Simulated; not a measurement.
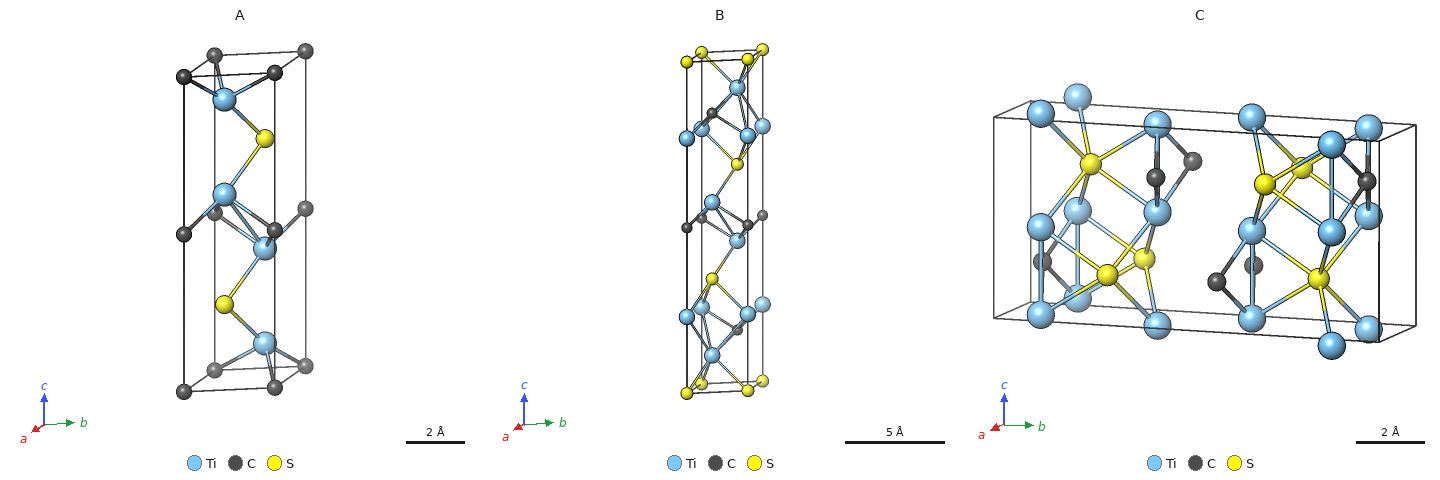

Three structures of Ti$_{2}$CS, each relaxed to rest (conventional cells in solid outline, small ones repeated, each panel with its own scale). Method: DFT PBE, scalar-relativistic, plane waves, PAW, without spin polarisation.

**Name the structure in each panel.**

A: 8 atoms a cell on a primitive hexagonal lattice, P6_3/mmc; B: 12 atoms a cell on a rhombohedral (trigonal R) lattice, R-3m; C: 16 atoms a cell on a base-centred orthorhombic lattice, Cmcm.

**Which of these is lowest in energy, and how far above it do the others lie?**

A, then B (+102 meV/atom) and C (+714 meV/atom), energies at zero smearing.

**Collect the results in a table.**

| panel | structure | E − E(lowest) (meV/atom) | volume (Å³/atom) | gap (eV) |
| --- | --- | --- | --- | --- |
| A | P6_3/mmc | 0 | 12.5 | metal |
| B | R-3m | 102 | 12.7 | metal |
| C | Cmcm | 714 | 14.2 | metal |

Some of these may be structure types tried for this composition rather than known phases, and the most stable form need not be among them. Gaps are taken on the k-mesh, the band path or extra points of each run.

Time and hardware: 3 timed runs behind this (PBE cell relaxation; inputs of 4 to 8 atoms) took 44 s to 4.2 min of wall time each, on 1 to 2 threads of Arm Neoverse V1 or Arm Neoverse V2. The hosts were shared with other jobs. The program was a development build.
